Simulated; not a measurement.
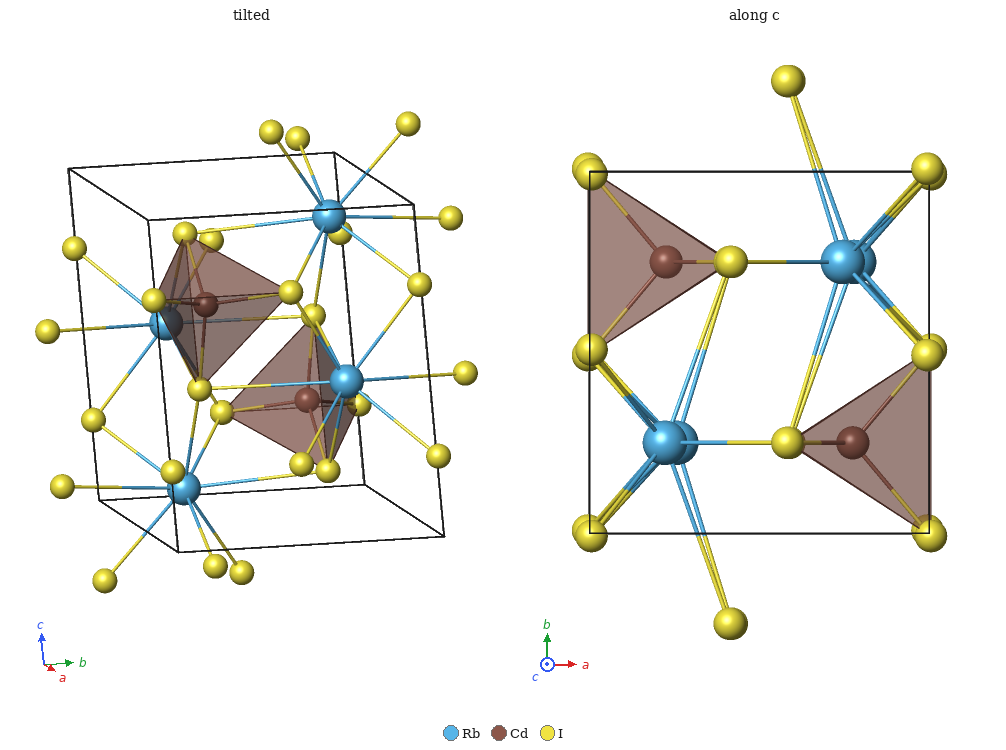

Polyhedral drawing of the structure, looking slightly off an axis and along the c axis. One conventional unit cell is framed, with atoms on its boundary repeated. Some atoms of the next cells are drawn as well.

Rb2CdI4, space group P2_1/m (No. 11), a = 8.264 Å, b = 8.365 Å, c = 10.109 Å, α = 90.00°, β = 108.23°, γ = 90.00°. Origin of the cell: a structure listed in the Materials Project. Earlier steps of the study may have refined or changed the cell and positions. A calculation with the program used it as input.

This one geometry was computed with an electronic-structure code (DFT, plane waves, PAW) at five levels of theory: HSE06, PBE with spin-orbit coupling, r2SCAN, PBE and PBE0. It was relaxed beforehand with r2SCAN.

### How does the band gap change with the level of theory?

PBE with spin-orbit coupling: a gap of 2.62 eV, direct; PBE: a gap of 2.85 eV, direct; r2SCAN: a gap of 3.38 eV, direct; HSE06: a gap of 3.86 eV, direct; PBE0: a gap of 4.55 eV, direct.

### Collect the results in a table.

| level | cutoff (eV) | k-mesh of the run's cell | gap (eV) | pressure (GPa) |
| --- | --- | --- | --- | --- |
| HSE06 | 420 | 2×2×2 | 3.86 | 0.2 |
| PBE with spin-orbit coupling | 420 | 4×4×4 | 2.62 | 0.6 |
| r2SCAN | 500 | 4×4×4 | 3.38 | 0.0 |
| PBE | 420 | 4×4×4 | 2.85 | 0.5 |
| PBE0 | 420 | 2×2×2 | 4.55 | 0.2 |

Gaps are taken on the k-mesh or band path of each run.

Cost: 5 timed runs behind this (inputs of 14 atoms) took 9.7 s to 2.3 min of wall time each (median 31 s), on one NVIDIA H100 GPU, with 2 threads of AMD EPYC 7R13 (Zen 3). Of these: PBE band structure, 9.7 s; r2SCAN single point, 18 s; PBE0 single point, 2.3 min; HSE06 single point, 2.3 min. Each time covers all that its run computed. The hosts were shared with other jobs. The program was a development build.
